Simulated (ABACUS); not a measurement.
# TlSbTe₂: 7 runs along one coordinate

System: TlSbTe₂ (R-3m, 4 atoms in the cell).
Method: Kohn-Sham DFT of a periodic cell, PBE, PseudoDojo NC SR 0.4.1 PBE standard, no spin polarisation (ABACUS 3.10.1).

The 7 runs differ only in the geometry, by an even scaling of the cell at fixed fractional positions. The structure derives from an entry of the Crystallography Open Database.

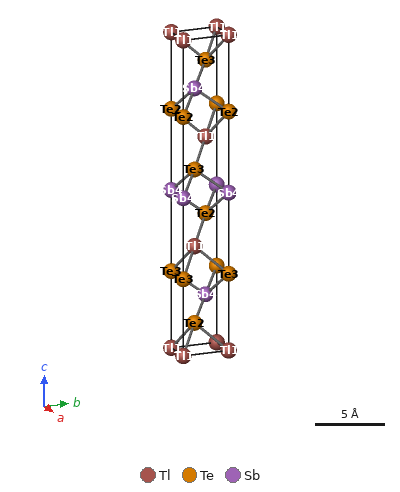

Figure 1. The structure of run 4 (ball-and-stick view of the cell 3 times as large as that of the calculation, set on its symmetry axes, seen slightly off an axis; atoms are numbered from 1 in the order of the input).

**Input file of run 4**
```
INPUT_PARAMETERS
suffix              TlSbTe2
calculation         scf
basis_type          pw
pseudo_dir          ./
symmetry            1
dft_functional      pbe
ecutwfc             83
pseudo_rcut         7
nspin               1
nbands              36
ks_solver           dav
smearing_method     fd
smearing_sigma      0.00367493
scf_thr             1e-08
scf_nmax            100
mixing_type         broyden
mixing_beta         0.7
cal_force           1
cal_stress          1
kpar                4
```

**File STRU of run 4**
```
ATOMIC_SPECIES
Tl 204.3800 Tl.upf
Te 127.6000 Te.upf
Sb 121.7600 Sb.upf

LATTICE_CONSTANT
1.8897261246

LATTICE_VECTORS
2.2125000000 1.2773874706 7.7676666667
-2.2125000000 1.2773874706 7.7676666667
0.0000000000 -2.5547749412 7.7676666667

ATOMIC_POSITIONS
Direct

Tl
0.0
1
0.0000000000 0.0000000000 0.0000000000 1 1 1

Te
0.0
2
0.7570000000 0.7570000000 0.7570000000 1 1 1
0.2430000000 0.2430000000 0.2430000000 1 1 1

Sb
0.0
1
0.5000000000 0.5000000000 0.5000000000 1 1 1
```

**File KPT of run 4**
```
K_POINTS
0
Gamma
7 7 7 0 0 0
```

Command:
```bash
OMP_NUM_THREADS=1 mpirun -np 4 abacus > log
```

Lattice vectors (Å) and fractional positions of run 4:
```
   2.212500    1.277387    7.767667
  -2.212500    1.277387    7.767667
   0.000000   -2.554775    7.767667
Tl  0.000000  0.000000  0.000000
Te  0.757000  0.757000  0.757000
Te  0.243000  0.243000  0.243000
Sb  0.500000  0.500000  0.500000
```

Run 2 differs from it as follows:
```diff
-2.2125000000 1.2773874706 7.7676666667
--2.2125000000 1.2773874706 7.7676666667
-0.0000000000 -2.5547749412 7.7676666667
+2.1825976858 1.2601233614 7.6626853291
+-2.1825976858 1.2601233614 7.6626853291
+0.0000000000 -2.5202467229 7.6626853291
```

**Results, with one run withheld**

| run | volume per atom (Å³) | free energy per atom, from the lowest run given (meV) | pressure (GPa) | gap on the mesh (eV) |
| --- | --- | --- | --- | --- |
| 1 | 30.954 | 40.91 | 4.56 | 0.12 |
| 2 | 31.613 | ? | ? | ? |
| 3 | 32.271 | 12.69 | 2.35 | 0.03 |
| 4 | 32.930 | 4.92 | 1.41 | 0.01 |
| 5 | 33.588 | 0.82 | 0.57 | 0.05 |
| 6 | 34.247 | 0.00 | −0.19 | 0.09 |
| 7 | 34.905 | 2.12 | −0.87 | 0.13 |

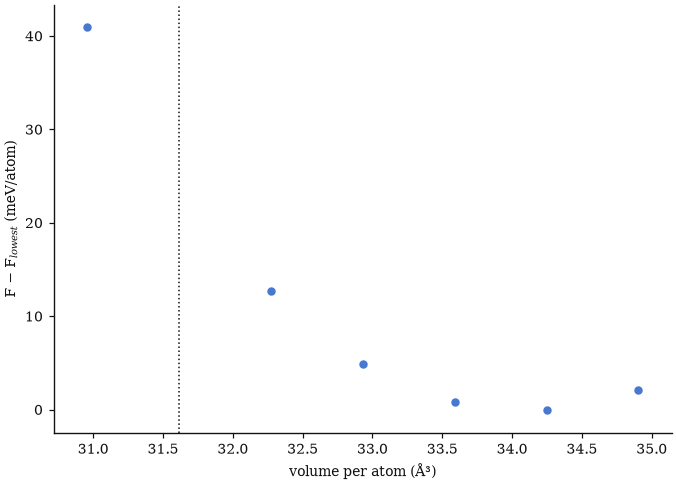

Figure 2. Free energy per atom of the runs given; the dotted line marks run 2.

Estimate the energy of run 2 from the others.

A cubic polynomial in V^(−2/3) (the Birch–Murnaghan form), fitted to the 6 runs given, misses them by under 0.01 meV per atom. With x = V^(−2/3) − 0.09699 Å⁻², it reads F = 3.4819 + 3811.2 x + 1.0234e+06 x² + 3.0014e+06 x³ (meV per atom). At run 2 it gives 24.52 meV per atom, and the run itself gives 24.52. The slope of the fit gives a pressure −dF/dV of 3.41 GPa there, and the run prints 3.39 GPa. The fit has its minimum at 34.091 Å³ per atom, where V d²F/dV² gives 38 GPa. Cell shape and fractional positions are held, so this is the stiffness under even scaling; the relaxed bulk modulus wasn't computed. The gap on the mesh lies between 0.01 eV (run 4) and 0.13 eV (run 7); run 2 has 0.07 eV. These are gaps of this functional on this mesh, which can miss the band edges; they aren't the measured gap.

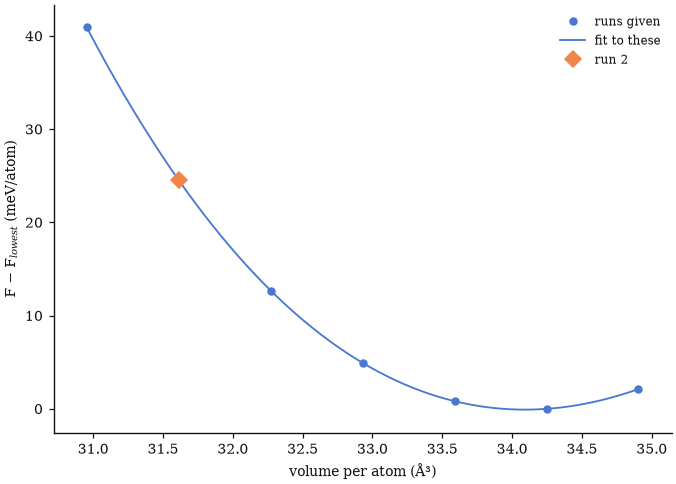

Figure 3. The fit and the withheld run.

**Some lines of the output (run 2)**
```
[...]
                             Volume (A^3) = 126.45
 E_Fermi        0.7351508861         10.0022409410
 E_Fermi        0.7342714422         9.9902754930
 E_Fermi        0.7361510204         10.0158484655
 E_Fermi        0.7359152530         10.0126406857
 E_Fermi        0.7362927460         10.0177767421
 E_Fermi        0.7363777237         10.0189329233
 E_Fermi        0.7364006916         10.0192454165
 E_KS(sigma->0) -723.0161309844      -9837.1391273028
 E_Fermi        0.7364072028         10.0193340059
 final etot is -9837.1394973 eV
 EFERMI = 10.019334006 eV
 TOTAL-PRESSURE: 33.941548 KBAR
 !FINAL_ETOT_IS -9837.1394972677553596 eV
```

Notes: Spin–orbit coupling is left out, which matters for Tl.

Cost: 7 timed runs behind this (PBE equation of state; inputs of 4 atoms) took 3 to 4.7 min of wall time each (median 3.5 min), on 4 MPI ranks of Intel Xeon 6975P-C (Granite Rapids). The hosts were shared, so the times are rough.
